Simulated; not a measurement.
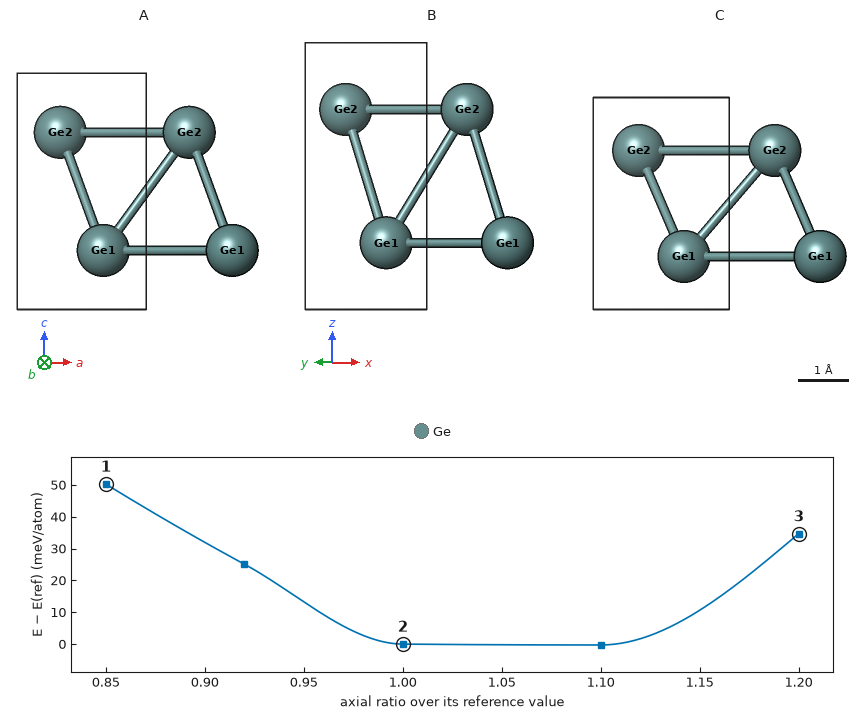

Energy scan for crystalline Ge (Cmcm), in which the ratio of the cell's length along z to its lengths across, counted as 1 for the reference, is changed at fixed volume (a c/a path), with the atoms kept at their fractional coordinates. x, y and z are the Cartesian axes of the input. The frames are shuffled; the numbered points of the plot belong to them. Style: ball-and-stick. Shown: the cell of the calculation, repeated 2 × 2 × 1 with one cell outlined, along the b axis.

Method: DFT PBE+D3(BJ), scalar-relativistic, plane waves, PAW. Set-up: plane-wave cutoff 420 eV; k-point mesh 20 × 20 × 12; occupations gaussian; smearing width 0.15 eV; no spin polarisation. Energies (free energies at the smearing named) are counted from the cell as listed in its source, which wasn't relaxed.

Which frame belongs to which numbered point?

Point 1 is frame C (the relative ratio 0.85, 50.3 meV/atom); 2 is frame A (the relative ratio 1.00, 0.0 meV/atom); 3 is frame B (the relative ratio 1.20, 34.7 meV/atom). The lowest computed point lies at the relative ratio 1.10 (−0.3 meV/atom). At the ends of the scan the energy is 50.3 meV/atom (0.85) and 34.7 meV/atom (1.20). The unrelaxed reference is under a pressure of 0.9 GPa. The distortion keeps the space group Cmcm. At the relative ratio 1.20 the cell of the drawing goes a 2.991 → 2.815 Å, b 2.991 → 2.815 Å, c 4.728 → 5.339 Å.

Run times: 5 of the runs behind this (PBE+D3(BJ) single point; inputs of 2 atoms) needed 41 to 45 s of wall time each (median 43 s), on one thread (processor not recorded). The program was a development build.
